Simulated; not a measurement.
**Run report: Ta$_{2}$Si, single-point calculation**

The run: single-point calculation of Ta$_{2}$Si (6 atoms in the cell). Method and program: DFT LDA, scalar-relativistic, plane waves, PAW, no spin polarisation.

The structure derives from a Materials Project entry. It belongs to a series of runs on one base structure; here: functional: LDA. Figures and captions count atoms from 1; the log counts them from 0 in places.

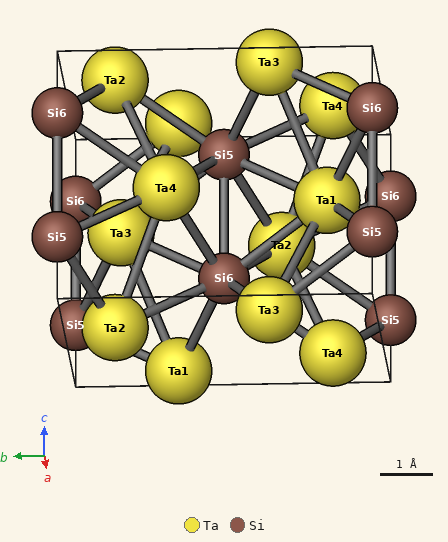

*The structure as given in the input (ball-and-stick view of the cell 2 times as large as that of the calculation, set on its symmetry axes, seen at an oblique angle; atoms are numbered from 1 in the order of the input). An atom can appear more than once, as a periodic image.*

Near neighbours in the periodic cell (some may lie outside the picture): Ta has 4 Si at 2.63 Å and 3 Ta at 2.86 to 2.94 Å; Si has 2 Si at 2.52 Å and 8 Ta at 2.63 Å.

**Results in brief**

- outcome: converged
- space group (tolerance 0.01 Å): I4/mcm (140)
- electrons treated: 60
- free energy: −39951.1802 eV
- Fermi energy: 17.238 eV
- gap on the k-point mesh: none (metallic)
- pressure: −7.62 GPa
- largest force (length of the vector): 0.037 eV/Å
- hardware: 1 thread of Intel Xeon @ 2.50GHz (Skylake/Cascade Lake), 189 GiB of memory available, shared host
- wall time: 51 s
- peak memory: 0.52 GiB

Spin–orbit coupling is left out, which matters for Ta. The cell is under a tension of 7.6 GPa at this level, so it is not at its volume of zero pressure.

**Input file**
```yaml
crystal:
  lattice:
    - [-3.0877629443, 3.0877629443, 2.5236412193]
    - [3.0877629443, -3.0877629443, 2.5236412193]
    - [3.0877629443, 3.0877629443, -2.5236412193]
  atoms:
    - { symbol: Ta, position: [0.66359321, 0.83640679, 0.5] }
    - { symbol: Ta, position: [0.83640679, 0.33640679, 0.17281358] }
    - { symbol: Ta, position: [0.33640679, 0.16359321, 0.5] }
    - { symbol: Ta, position: [0.16359321, 0.66359321, 0.82718642] }
    - { symbol: Si, position: [0.25, 0.25, 0.0] }
    - { symbol: Si, position: [0.75, 0.75, 0.0] }
basis:
  ecutwfc: 420
kpoints:
  mp_grid: { grid: [10, 10, 10] }
hamiltonian:
  xc: lda
scf:
  occupations: { method: gaussian, width: 0.1 }
output:
  forces: true
  stress: true
  eigenvalues: true
  write_density: true
  write_potential: true
  elf: true
  volumetric_format: npy
```

Launched with:
```bash
dft run input.yaml --threads 1 --pin off --max-ram 2560MiB --backend cpu --events-out ev --progress --plain --runs-dir out
```

**The program's output**
```
Engine: dft, x86_64-unknown-linux-gnu
Pseudopotentials: kind: paw
Pseudopotential: Ta, paw, valence charge 13, recommended cutoff 420 eV (normal), Ta.paw
Pseudopotential: Si, paw, valence charge 4, recommended cutoff 420 eV (normal), Si.paw
Functional definition: SPW92
  exchange = slater_x
  correlation = pw_c
Crystal: 6 atoms, lattice volume = 96.244 Å³
Basis set: ecut = 420 eV, 1945 PW (Γ)
Bands: 36, of which v1, the nominal top of the filled ones, is band 30 counted from 1 (29 counted from 0)
Symmetry: 16 space group operations
Space group: I4/mcm (ITA 140), of the structure as read, at distance tolerance 4.6e-5 Å
k-points: 102 of 1000
Non-local potential: Ta, projectors of the file, l = 0: 3, l = 1: 2, l = 2: 2, l = 3: 1
Non-local potential: Si, projectors of the file, l = 0: 2, l = 1: 2, l = 2: 2
PAW form: soft (Blöchl's): semilocal exchange-correlation on the pseudo side does not see the compensation charge
PAW frozen core: Ta, regenerated for the run's functional, and the local potential with it (the file was generated under x = pbe(κ = 0.804, μ = 0.2195149727645171), c = pbe(β = 0.06672455060314922))
PAW frozen core: Si, regenerated for the run's functional, and the local potential with it (the file was generated under x = pbe(κ = 0.804, μ = 0.2195149727645171), c = pbe(β = 0.06672455060314922))
PAW one-centre angular grid: Ta, 590 points (default); XC on 64 Gauss nodes
PAW one-centre angular grid: Si, 110 points (default); XC on 64 Gauss nodes
Initial density: superposition of atomic densities (neutral atoms: chi_scale 0, normalization atom), corrected by the library's trained network
Initial wavefunctions: pseudopotential atomic-orbital guess
Functional: x = slater, c = lda
SCF iter   1: F=—  HF=-39951.183973 eV  |F-HF|=—  |Δ(HF+E_count)|=         —  Δρ=5.17e-3  dr2=1.85e-2  ethr=1.77e-3  ⟨swp⟩=5.6  Hψ=15401  notcnv=0
preconditioner: auto → Kerker (q_TF=auto, 2.522 Å⁻¹)  [metal: Δε(μ)=0.012 eV  Ē_g=5.369 eV  σ=0.100 eV  W_gap=0.07  n_scr=18 (ndim 8)  ℏωp=20.0 eV  f_vac=0.000  D(μ)=3.26/eV (n_scr^D=16)]
SCF iter   2: F=—  HF=-39951.181267 eV  |F-HF|=—  |Δ(HF+E_count)|=   2.71e-3  Δρ=3.05e-3  dr2=5.85e-3  ethr=3.08e-5  ⟨swp⟩=2.0  Hψ=5031  notcnv=0  defer=1
SCF iter   3: F=—  HF=-39951.180209 eV  |F-HF|=—  |Δ(HF+E_count)|=   1.06e-3  Δρ=4.16e-4  dr2=1.44e-4  ethr=9.76e-6  ⟨swp⟩=2.2  Hψ=4573  notcnv=0  defer=1
SCF iter   4: F=—  HF=-39951.180169 eV  |F-HF|=—  |Δ(HF+E_count)|=   3.93e-5  Δρ=8.30e-5  dr2=3.05e-6  ethr=2.40e-7  ⟨swp⟩=2.0  Hψ=5021  notcnv=0  defer=1
SCF iter   5: F=—  HF=-39951.180167 eV  |F-HF|=—  |Δ(HF+E_count)|=   2.71e-6  Δρ=7.39e-6  dr2=6.43e-8  ethr=5.08e-9  ⟨swp⟩=2.0  Hψ=5058  notcnv=0  defer=1
SCF iter   6: F=-39951.180167 eV  HF=-39951.180167 eV  |F-HF|=4.26e-9  |Δ(HF+E_count)|=   1.14e-8  Δρ=1.78e-6  dr2=5.61e-9  ethr=1.07e-10  ⟨swp⟩=10.3  Hψ=24918  notcnv=0
SCF 1 converged in 6 iterations: F = -39951.180167 eV  dr2 = 5.61e-9
  greatest PAW one-centre occupation: 1.000 electrons in one spin orbital (limit 2), on the Ta atom at site 3 (counted from 0), in its partial waves of l = 0
SCF converged after 6 iterations
Free energy (F): -39951.180167 eV
Harris-Foulkes:  -39951.180167 eV  (|F-HF|=4.26e-9)
Internal energy: -39951.163952 eV  (E = F + TS)
E sigma→0 (E₀):  -39951.172059 eV
Entropy (-TS):   -0.016215 eV (-2.703 meV/atom)
Fermi energy:    17.238414 eV
--- Per-component energies (eV) ---
  E_band       = -435.788430
  E_kinetic    = 1554.287229
  E_local      = -2515.734380  (includes V_loc(G=0)·N_el)
  E_nonlocal   = 133.266484
  E_hartree    = 894.158093
  E_xc         = -982.133057
  E_vxc        = -917.259815  (∫ρ·V_xc dr)
  E_paw        = -33568.121330  (= ΣΔE_a)
  E_vpaw       = -478.666372  (= ΣTr[D̂ρ^β])
  E_aug_tail   = 0.000600  (compensation charges beyond the density's cutoff)
  E_ewald      = -5468.091862
  E_core_change = 1.204273  (= ΣΔE_core)
  E_smearing   = -0.016215  (= −TS)
  E_closure    = 0.000000  (closes the sum)
  Σ components = -39951.180167   (vs F -39951.180167, Δ=0.00e0)
--- Forces (eV/Å), atoms counted from 1 ---
  atom   1  Ta     0.02614936    -0.02614936    -0.00000000
  atom   2  Ta     0.02614936     0.02614936     0.00000000
  atom   3  Ta    -0.02614936     0.02614936    -0.00000000
  atom   4  Ta    -0.02614936    -0.02614936     0.00000000
  atom   5  Si     0.00000000     0.00000000     0.00000000
  atom   6  Si    -0.00000000    -0.00000000     0.00000000
  max |Σ_I F_I| component: 9.02e-17 eV/Å
--- Stress (GPa, compression-positive) ---
       -8.090771      -0.000000       0.000000
       -0.000000      -8.090771       0.000000
       -0.000000       0.000000      -6.681409
  P = ⅓ Tr σ = -7.6210 GPa (-76.210 kbar)
--- Band table (eV; the first three rows and the last of 102) ---
  k-point 0: bands = ["-50.5280", "-50.4900", "-50.4479", "-50.4479", "-17.2373", "-17.2373", "-17.2244", "-17.1805", "-17.1805", "-17.1414", "-17.1404", "-17.0328", "-16.8969", "-16.6519", "-16.6399", "-16.6399", "5.2531", "9.8079", "12.3361", "12.4935", "13.0061", "13.0061", "14.7654", "14.7654", "14.7679", "14.7679", "14.8087", "15.2635", "17.3999", "17.4542", "18.1434", "18.5062", "18.5062", "18.7892", "18.7892", "18.8564"]
  k-point 1: bands = ["-50.5266", "-50.4899", "-50.4494", "-50.4479", "-17.2596", "-17.2376", "-17.2029", "-17.1908", "-17.1807", "-17.1333", "-17.1283", "-17.0387", "-16.8833", "-16.6548", "-16.6539", "-16.6405", "5.3363", "9.8634", "12.0591", "12.1144", "13.2390", "13.3958", "14.5392", "14.6703", "14.7513", "14.7619", "14.8929", "15.2873", "17.1877", "17.4940", "18.0455", "18.1410", "18.3726", "18.8944", "19.2292", "19.2361"]
  k-point 2: bands = ["-50.5228", "-50.4896", "-50.4535", "-50.4479", "-17.2727", "-17.2353", "-17.2146", "-17.1899", "-17.1813", "-17.1188", "-17.0955", "-17.0534", "-16.8497", "-16.6912", "-16.6637", "-16.6422", "5.5712", "10.0197", "11.4340", "11.7746", "13.5701", "13.5856", "14.3963", "14.5835", "14.7322", "14.7973", "15.0361", "15.0686", "17.0350", "17.5932", "17.7333", "17.8500", "18.0245", "19.2753", "19.6917", "20.0131"]
  k-point 101: bands = ["-50.4840", "-50.4840", "-50.4741", "-50.4718", "-17.3897", "-17.3491", "-17.2142", "-17.1449", "-17.1449", "-17.0572", "-16.9946", "-16.9197", "-16.7739", "-16.7739", "-16.7299", "-16.7299", "7.3004", "10.1257", "10.9590", "10.9590", "11.5284", "13.6229", "13.6229", "14.0289", "14.9931", "15.8132", "16.1915", "16.2325", "16.2325", "16.2503", "16.9903", "17.4519", "17.9488", "17.9488", "19.8966", "20.6558"]
```

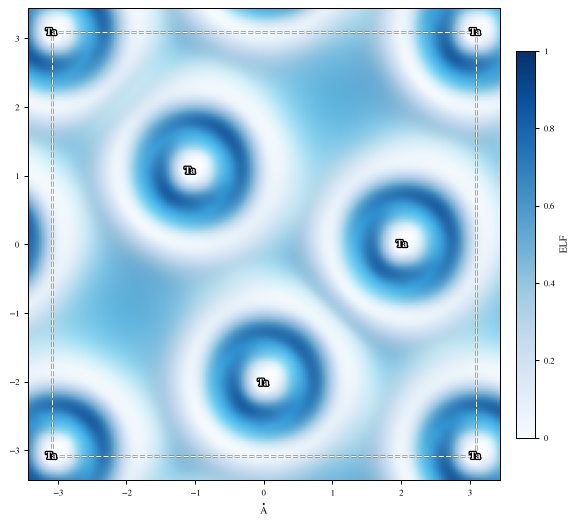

*Electron localisation function on the (001) plane of the conventional cell.*

The section cuts through Ta sites. Ta–Ta (2.86 Å): the ELF is about 0.35 at the midpoint; no shared electron pair. The strong features right at Ta lie inside the PAW spheres (semicore, d or f shells) and say nothing about bonding. The plotted fields are those of the smooth pseudo-waves, so they aren't physical inside the PAW spheres.

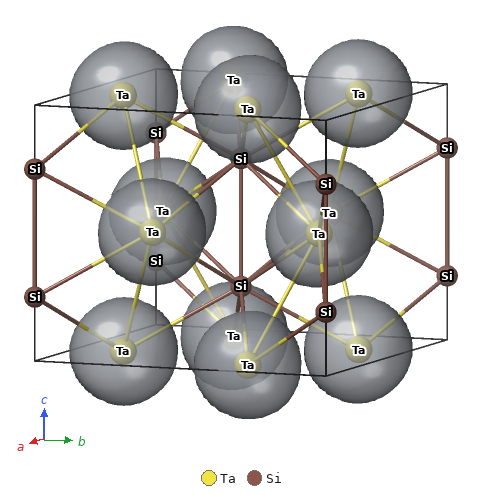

*Isosurface of the valence electron density at 0.5 e/Å³ (grey), seen slightly off an axis. Sticks mark near contacts. The outline is the cell set on symmetry axes.*

At this value the density breaks into separate islands; it holds about 60 % of the electrons treated as valence (semicore included). It is pinched off along the Si–Si (2.52 Å), Ta–Si (2.63 Å), Ta–Ta (2.86 Å) and Ta–Ta (2.94 Å) contacts. On the grid the lowest density along these lines, outside the cores, is 0.38 e/Å³ (Si–Si, 2.52 Å), 0.35 e/Å³ (Ta–Si, 2.63 Å), 0.31 e/Å³ (Ta–Ta, 2.86 Å) and 0.3 e/Å³ (Ta–Ta, 2.94 Å).

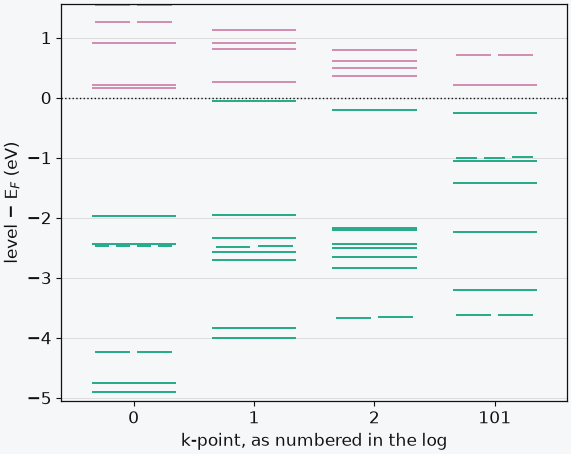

*Kohn–Sham levels near the Fermi level (dotted) at the few k-points that the log prints; levels within 0.02 eV of each other stand side by side.*

The system is metallic on the full mesh.
